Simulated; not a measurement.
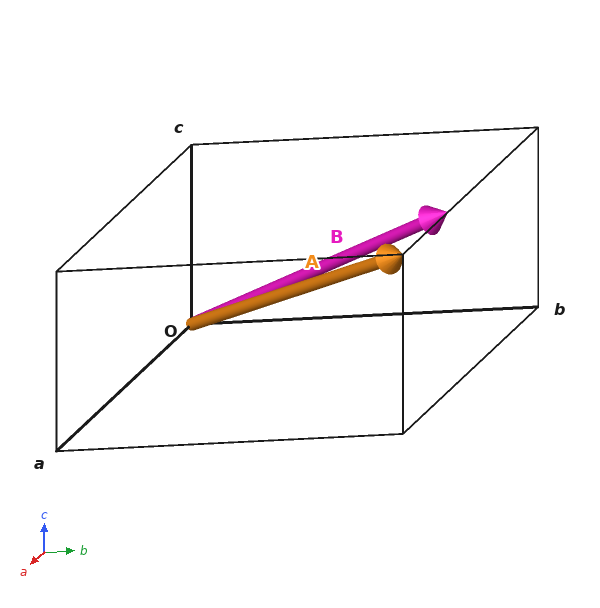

Each arrow starts at a corner of the unit cell and ends on its surface; where a tip isn't a corner, dashed lines run from it parallel to the axes. Crystal: Rb2ThF6, coordinates from a relaxation at fixed volume with DFT PBEsol, scalar-relativistic, plane waves, PAW. Geometry calculated from the standardised cell; symmetry tolerance 0.002 Å.

a = 6.825 Å, b = 6.825 Å, c = 3.817 Å, α = 90.00°, β = 90.00°, γ = 120.00°.

Q: Which lattice directions are drawn?

A: Arrow A runs from (0, 0, 0) to (1, 1, 1), so [1 1 1], in four indices [1 1 −2 3]; Arrow B runs from (0, 0, 0) to (2/3, 1, 1), so [2 3 3], in four indices [1 4 −5 9].

Q: How long is the vector ua + vb + wc in each case, and what angles do the directions make?

A: A 7.820 Å; B 21.382 Å. A–B: 16.7°.

Time and hardware: the PBEsol fixed-volume relaxation behind this (9 atoms in its input) took 7.5 s of wall time on 8 threads of Arm Neoverse V1. The host was shared with other jobs. The program was a development build.
